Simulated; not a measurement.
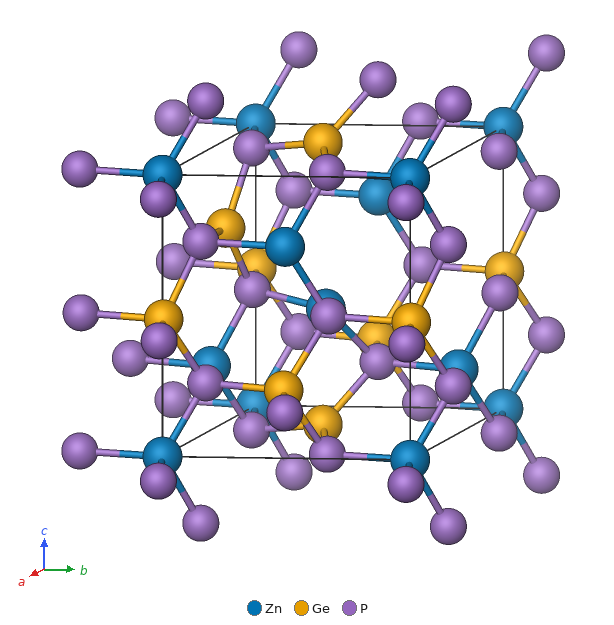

The image is a ball-and-stick drawing of a crystal, viewed slightly off an axis. The edges of the simulation cell are marked. Some neighbours outside the box are added.

Bonds shown: Ge–P up to 2.90 Å, P–Zn up to 2.94 Å (cut-off distances).

The composition is Zn$_{4}$Ge$_{4}$P$_{7}$.

> What lies around P?

Each P has two Zn and two Ge in a distorted tetrahedral arrangement.

> How do the bonded atoms link up through the crystal?

The bonds build a three-dimensional framework.

It goes back to a structure as deposited in the Crystallography Open Database. Later steps of the study changed the cell or its atoms. The atoms were relaxed in a fixed cell with DFT PBE, scalar-relativistic, plane waves, PAW.

The PBE relaxation behind this (15 atoms in its input) needed 4.5 min of wall time on 4 threads of Arm Neoverse V2, with a peak memory of 1.3 GiB. The host was shared with other jobs. The program was a development build.
